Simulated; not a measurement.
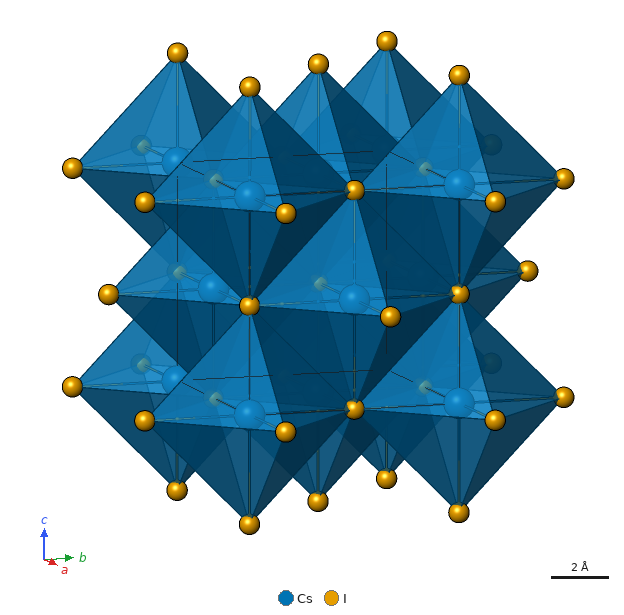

An orthographic polyhedral view of the structure, slightly off an axis. Atoms at the boundary of the drawn cell (a repeat of the simulation cell) (the box) are drawn once for each face, edge or corner they touch. A few atoms beyond the faces are included. Cell: a = 7.787 Å, b = 7.788 Å, c = 7.787 Å, α = 90.00°, β = 89.83°, γ = 90.00°.

- Composition: CsI.
- Strictly the space group is Immm (No. 71, within 0.01 Å). It is a distorted form of a face-centred cubic structure, space group Fm-3m (No. 225) within 0.25 Å: rock salt (NaCl type).
- In the cell are 4 Cs, 4 I, which makes 4 formula units.
- The polyhedra are CsI6 octahedra; they share corners and edges.
- About every Cs there are six I in an octahedral arrangement at about 3.9 Å. Each I atom has six Cs in an octahedral arrangement at about 3.9 Å around it.
- The bonds build a three-dimensional framework.

The model was built from a structure listed in the Materials Project. Earlier steps of the study may have refined or changed the cell and positions. It was the input of a calculation with the program.

Time and hardware: the r2SCAN single point behind this (4 atoms in its input) took 2.7 min (wall time) on one thread of Arm Neoverse V1. The command was `dft run input.yaml --threads 1 --pin off --max-ram 2560MiB --backend cpu --events-out ev --progress --plain --runs-dir out`. The host was shared with other jobs. The program was a development build.
